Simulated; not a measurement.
# Run report: Cd12HF24 (charge +1), single-point calculation (part 3 of 3)

The same run, continued: Cd12HF24 (defect cell, 37 atoms in the cell, total charge +1); DFT PBE, scalar-relativistic, plane waves, PAW, spin-polarised; cutoff 420 eV, 2×2×2 k-mesh, Gaussian smearing of 0.05 eV, collinear spins. The structure derives from an entry of the Crystallography Open Database.

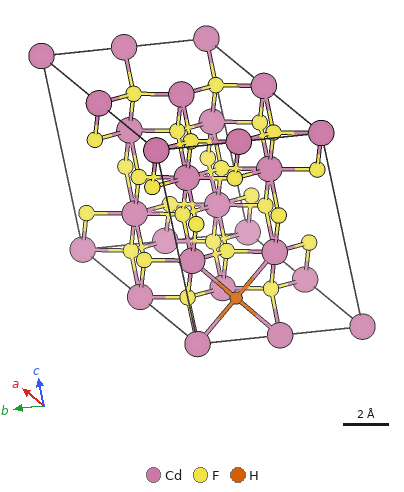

**Figure 1.** The structure as given in the input (ball-and-stick view of the reduced cell, seen at an oblique angle).

### Summary

```tsv
quantity	value
outcome	converged
electrons treated	408
free energy	−118486.1158 eV
Fermi energy	6.755 eV
gap on the k-point mesh	0.35 eV
net moment of the cell	0.00 μB
integrated absolute moment	0.00 μB
largest force (length of the vector)	0.767 eV/Å
hardware	4 threads of INTEL XEON PLATINUM @ 2.10GHz (Emerald Rapids), 24 GiB of memory available, shared host
wall time	91 s (CPU time 5.9 min)
peak memory	2.9 GiB
```

Warnings of the run: starting moments were lost or changed.
